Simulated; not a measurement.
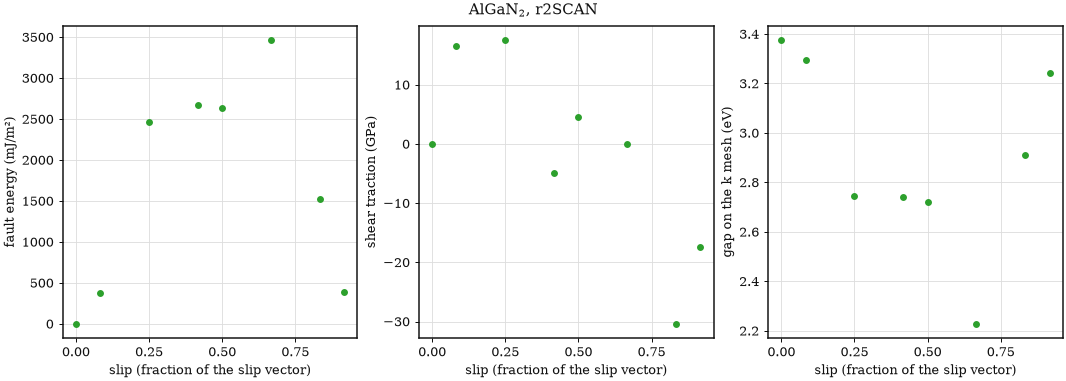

The figure shows the fault energy, shear traction and gap on the k mesh against slip for AlGaN₂, space group P3m1 (No. 156).

The given structure:
```xyz
8
Lattice="-3.1453 0.0000 0.0000 -1.5726 -2.7239 0.0000 0.0000 0.0000 10.1938" Properties=species:S:1:pos:R:3 pbc="T T T"
Al    0.0000    0.0000    3.5411
Al    0.0000    0.0000    8.6380
Ga   -3.1453   -1.8159    0.9820
Ga   -3.1453   -1.8159    6.0789
N    -3.1453   -1.8159    9.2116
N    -3.1453   -1.8159    4.1147
N     0.0000    0.0000    1.6497
N     0.0000    0.0000    6.7465
```

Method: rigid slide of a crystal across a plane by tilting cell vector c, one fault a cell, unrelaxed, by plane-wave density functional theory with PAW datasets, free energies less that of the undisturbed cell; scalar-relativistic. Level: r2SCAN, no spin polarisation.

wave cutoff 500 eV; k mesh 8×8×3; occupations Gaussian; smearing width 0.05 eV; k shift (0, 0, 0) (mesh steps); start as given; height of the cut 0 (fraction of cell vector c); slip vector (1, 1) (multiples of cell vectors a and b).

The points at slip 0.1667, 0.3333, 0.5833 and 0.7500 are left out of the plot. What values does the calculation give there?

```
slip (fraction of the slip vector)  fault energy (mJ/m²)  shear traction (GPa)  gap on the k mesh (eV)
                            0.1667                1404.1                 26.23                   3.104
                            0.3333                2854.0                  0.01                   2.639
                            0.5833                3070.9                 12.82                   2.415
                            0.7500                2866.9                -24.92                   2.455
```

Limits of the calculation: odd k mesh can miss points on the zone edge; reference crystal is not relaxed.

Time and hardware: 12 of the runs behind this (r2SCAN single point; inputs of 8 atoms) took 8.9 to 23 s of wall time each (median 20 s), on 2 threads of Arm Neoverse V1. Launch command: `dft run input.yaml --threads 2 --pin off --max-ram 5120MiB --backend cpu --events-out ev --progress --plain --runs-dir out`. The hosts were shared, and the program was a development build.
